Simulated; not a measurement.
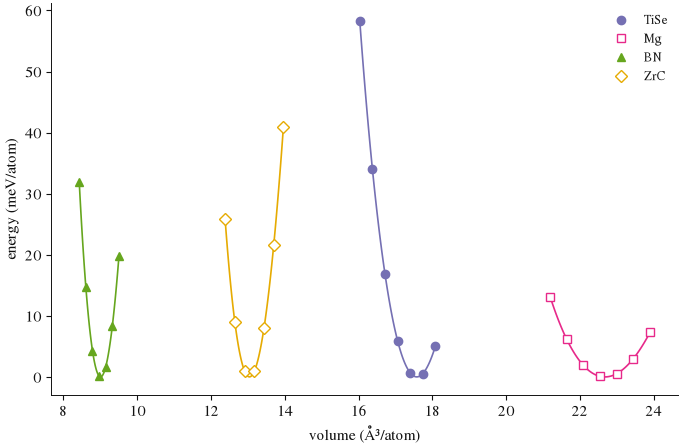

Plotted: energy against volume, with one curve for each compound, for BN, Mg, TiSe and ZrC (all in space group P6_3/mmc (No. 194)).

Computed with an electronic-structure code: all-electron LAPW DFT, no spin polarisation; energies at scaled volumes of the given cell, shape and fractions fixed, counted from the fit's minimum, third-order Birch-Murnaghan fit. Level: r2SCAN.

occupations Fermi–Dirac; smearing width 0.05 eV; potentials all electron LAPW, scalar relativistic.

Settings that differ: TiSe: k mesh 9×9×5; Mg: k mesh 10×10×3; BN: k mesh 12×12×4; ZrC: k mesh 9×9×5.

Question: Order the curves by fitted equilibrium volume, smallest first.

Answer: BN 9.006, ZrC 13.043, TiSe 17.579, Mg 22.679 Å³/atom.

Question: Order the curves by fitted bulk modulus, smallest first.

Answer: Mg 38.7, TiSe 117.0, ZrC 226.7, BN 249.2 GPa.

Limits of the calculation: the atomic fractions, and in a volume scan the shape, are frozen while scaling, which makes layered, chain and framework solids too stiff.

Time and hardware: 4 timed runs behind this (r2SCAN equation of state; inputs of 4 atoms) took 20 s to 1.7 min of wall time each, on 2 threads of Arm Neoverse V1 or Arm Neoverse V2. The hosts were shared, so the times are rough. The program was a development build.
